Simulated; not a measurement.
A series of calculations on HfS

Part 1: Relaxation

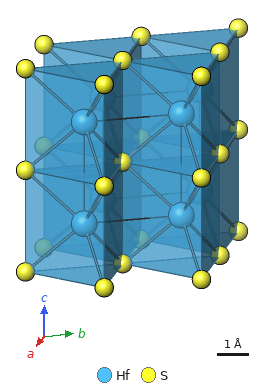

This is the input geometry for a relaxation of a crystal of HfS (set up in P-6m2). Style: polyhedral. Shown: the cell of the calculation, slightly off an axis.

Level of theory: DFT PBEsol, scalar-relativistic, plane waves, PAW.

The input:
```yaml
crystal:
  lattice:
    - [3.3851959966, 0.0, 0.0]
    - [-1.6925979983, 2.9316657298, 0.0]
    - [0.0, 0.0, 3.42923596]
  atoms:
    - { symbol: Hf, position: [0.0, 0.0, 0.0] }
    - { symbol: S, position: [0.66666667, 0.33333333, 0.5] }
basis:
  ecutwfc: 420
kpoints:
  mp_grid: { grid: [12, 12, 12] }
hamiltonian:
  xc: pbesol
scf:
  occupations: { method: gaussian, width: 0.1 }
output:
  forces: true
  stress: true
  eigenvalues: true
relax:
  adjacent_minimum: "off"
  f_tol: 0.005
  max_steps: 80
  cell: { stress_tol: 0.05 }
```

Run as
```bash
dft run input.yaml --threads 1 --pin off --max-ram 2560MiB --backend cpu --events-out ev --progress --plain --runs-dir out
```

### Predict the outcome.

The atoms keep their places relative to the cell (all moves are under 0.005 Å). The drawn cell changes as follows: a = b 3.385 → 3.358 Å (−0.8 %), c 3.429 → 3.407 Å (−0.6 %); the volume changes by −2.2 %. Among the contacts that change: Hf1–Hf1 3.385 → 3.358 Å, Hf1–Hf1 (another image) 3.429 → 3.407 Å, Hf1–S2 2.600 → 2.581 Å. The space group stays P-6m2 (No. 187). Over 3 accepted moves (4 points after the start) the energy falls by 4.2 meV per atom. All forces vanish by symmetry, so only the cell relaxes. Pressure: −3.49 GPa at the start and −0.01 GPa at the end. At 1 point the geometry stayed and the basis and grid were re-selected for the new cell (energy shift of 0.1 meV per atom at most each time).

Part 2: Relaxation

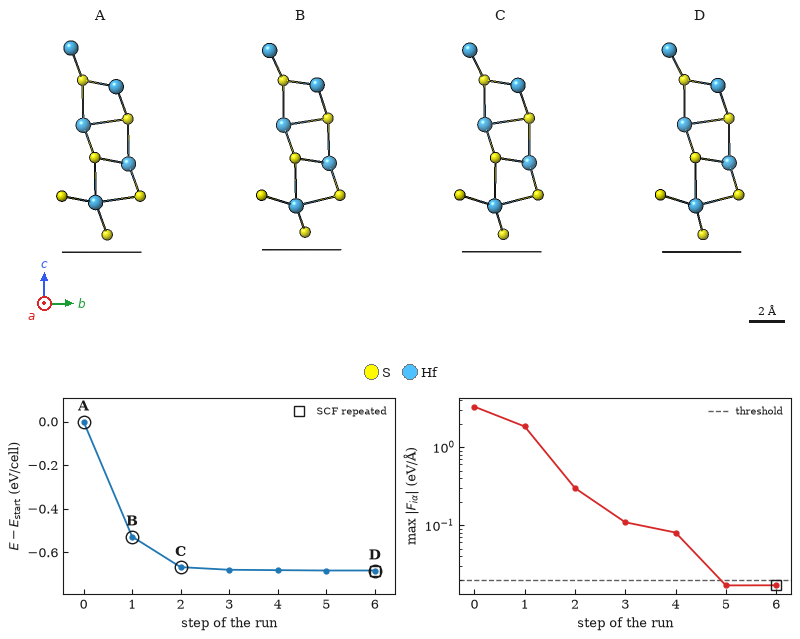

Frames of a relaxation of a slab of composition HfS (cut from the P-6m2 phase), marked on the history of the run. The picture is a ball-and-stick view of the 2 × 1 repeat of the cell, outlined in the plane, without the vacuum, seen along the a axis.

Case: (1 0 1) slab, atoms relaxed. The slab is the (1 0 1) face of HfS.

The calculation used DFT PBEsol, scalar-relativistic, plane waves, PAW.

The input:
```yaml
crystal:
  lattice:
    - [3.3584261258, 0.0, 0.0]
    - [-1.6792130629, 4.4799876514, 0.0]
    - [0.0, 0.0, 25.692310089]
  atoms:
    - { symbol: S, position: [0.2851235159, 0.5702470318, 0.2919161404] }
    - { symbol: Hf, position: [0.7107410955, 0.421482191, 0.3636691955] }
    - { symbol: S, position: [0.9958646114, 0.9917292228, 0.3780198065] }
    - { symbol: Hf, position: [0.421482191, 0.842964382, 0.4497728615] }
    - { symbol: S, position: [0.7066057069, 0.4132114138, 0.4641234725] }
    - { symbol: Hf, position: [0.1322232865, 0.264446573, 0.5358765275] }
    - { symbol: S, position: [0.4173468024, 0.8346936048, 0.5502271385] }
    - { symbol: Hf, position: [0.842964382, 0.685928764, 0.6219801935] }
    - { symbol: S, position: [0.1280878979, 0.2561757958, 0.6363308045] }
    - { symbol: Hf, position: [0.5537054775, 0.107410955, 0.7080838596] }
basis:
  ecutwfc: 420
kpoints:
  mp_grid: { grid: [11, 8, 1] }
hamiltonian:
  xc: pbesol
scf:
  occupations: { method: gaussian, width: 0.1 }
output:
  forces: true
  eigenvalues: true
relax:
  adjacent_minimum: "off"
  f_tol: 0.02
  max_steps: 60
efield:
  axis: 3
  dipole_correction: true
  ramp_width: 0.04
```

Run as
```bash
dft run input.yaml --threads 1 --pin off --max-ram 2560MiB --backend cpu --events-out ev --progress --plain --runs-dir out
```

What happens along the run?

The largest move relative to the layer's centre is that of S1, 0.24 Å within the plane. By element the largest moves are S 0.24 Å, Hf 0.19 Å. The cell doesn't change. Some distances before and after: Hf8–Hf10 3.358 → 3.128 Å, S1–Hf2 2.581 → 2.386 Å, Hf2–Hf4 3.358 → 3.538 Å, Hf2–S5 2.581 → 2.761 Å. Bond angles that change, for instance: S1–Hf2–S3 81.2° → 90.2°, Hf2–S1–Hf2 81.2° → 89.5°, S1–Hf2–S1 81.2° → 89.5°. The energy falls by 0.683 eV per cell of the calculation in 5 accepted moves (6 points after the start). The largest force component goes from 3.3 to 0.017 eV/Å. 1 step only repeated the SCF at the same geometry. Energy changes below include the shifts from bases selected anew. From step 0 to 1: S and Hf atoms move most (0.19 Å), energy −0.527 eV per cell of the calculation. From step 1 to 2: S1 moves most (0.16 Å), energy −0.140 eV per cell of the calculation. From step 2 to 6: Hf2 moves most (0.06 Å), energy −15.5 meV per cell of the calculation.

```json
{"step": "0", "E − E(0), meV/atom": "0.00", "largest force component, eV/Å": "3.2874", "note": ""}
{"step": "1", "E − E(0), meV/atom": "-52.70", "largest force component, eV/Å": "1.8361", "note": ""}
{"step": "2", "E − E(0), meV/atom": "-66.72", "largest force component, eV/Å": "0.2983", "note": ""}
{"step": "3", "E − E(0), meV/atom": "-67.93", "largest force component, eV/Å": "0.1089", "note": ""}
{"step": "4", "E − E(0), meV/atom": "-68.10", "largest force component, eV/Å": "0.0805", "note": ""}
{"step": "5", "E − E(0), meV/atom": "-68.26", "largest force component, eV/Å": "0.0169", "note": ""}
{"step": "6", "E − E(0), meV/atom": "-68.26", "largest force component, eV/Å": "0.0170", "note": "same geometry, SCF repeated"}
```

Part 3: A change

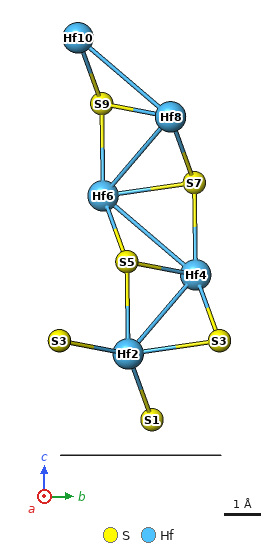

This is a (1 0 1) slab of HfS as cut from the relaxed bulk. A ball-and-stick model of the 2 × 1 repeat of the cell, outlined in the plane, without the vacuum, seen along the a axis.

Computed with an electronic-structure code, DFT PBEsol, scalar-relativistic, plane waves, PAW. Set-up: plane-wave cutoff 420 eV; occupations gaussian; smearing width 0.1 eV; no spin polarisation. The k-mesh is chosen for each cell (11×8×15, 11×8×1).

Change: The atoms of the slab are relaxed at the bulk's in-plane cell.

Input file:

The input is the one shown above.

> What does the calculation give for the changed structure?

The surface energy (mean of the two faces) falls from 3.13 to 2.77 J/m². The top spacing, between the Hf and S planes, goes from 1.84 to 1.70 Å (−7.8 %), the bottom one (S to Hf) from 1.84 to 1.64 Å (−10.8 %). The lattice vectors keep their values. S1 moves most relative to the layer's centre: 0.24 Å within the plane. By element the largest moves are S 0.24 Å, Hf 0.19 Å. Among the bonded contacts that change: Hf–Hf 3.358 → 3.128 to 3.538 Å, Hf–S 2.581 → 2.386 to 2.761 Å, Hf–Hf 3.407 → 3.368 to 3.555 Å.

Drawn alike, the variant:

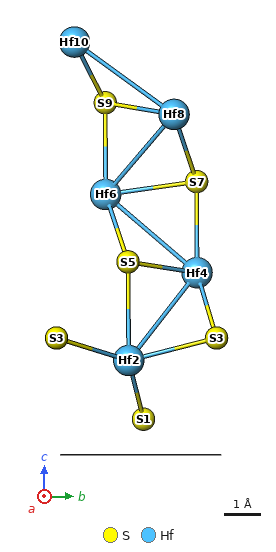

Wall time of the runs, where recorded: PBEsol cell relaxation (2 atoms), 46 s on one thread of Arm Neoverse V1; PBEsol single point (2 runs, 2 to 10 atoms), 39 s to 4 min each on one thread of virtual AMD Turin (Zen 5); PBEsol relaxation (10 atoms), 20 min on one thread of virtual AMD Turin (Zen 5). This isn't a like-for-like benchmark. The hosts were shared, so the times are rough. The program was a development build.
